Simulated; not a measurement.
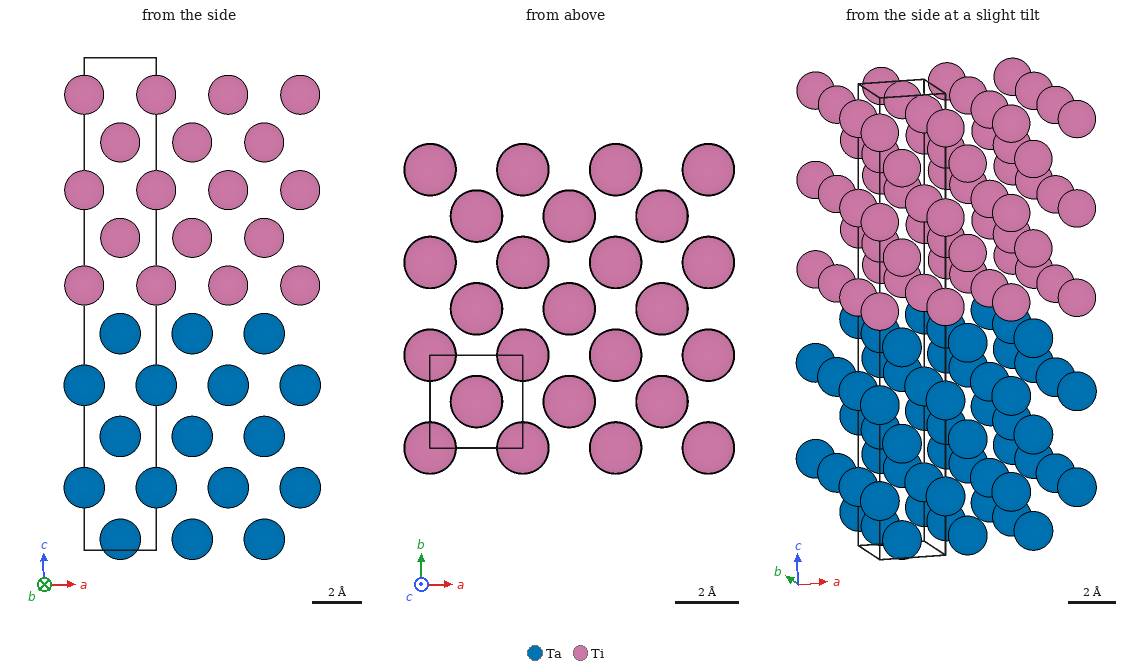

A spheres-only picture of a periodic stack of two materials, seen from the side, from above and from the side at a slight tilt; the box is the simulation cell in a reduced setting, and 3×3 cells are drawn in the plane (a layer on the cell's face shows at both ends).

Question: Which crystals and which planes make up the interface?

Answer: Ta (1 0 0) (Fm-3m, 5 atoms) and Ti (1 0 0) (Fm-3m, 5 atoms).

Question: Give the in-plane cell and the period of the stack.

Answer: The in-plane vectors are 2.99 and 2.99 Å long, those of Ta, to which Ti is strained; the stack repeats after 20.4 Å.

The atoms and the stacking vector were relaxed with the program, DFT PBE, scalar-relativistic, plane waves, PAW, the in-plane cell held. The two parents, named as they started, are listed structures, not always the stable forms, and thin layers can change their stacking on relaxation.

The PBE cell relaxation behind this (10 atoms in its input) took 10 min on one thread of Intel Xeon Platinum 8259CL (Skylake/Cascade Lake), with a peak memory of 1.1 GiB. The host was shared with other jobs. The program was a development build.
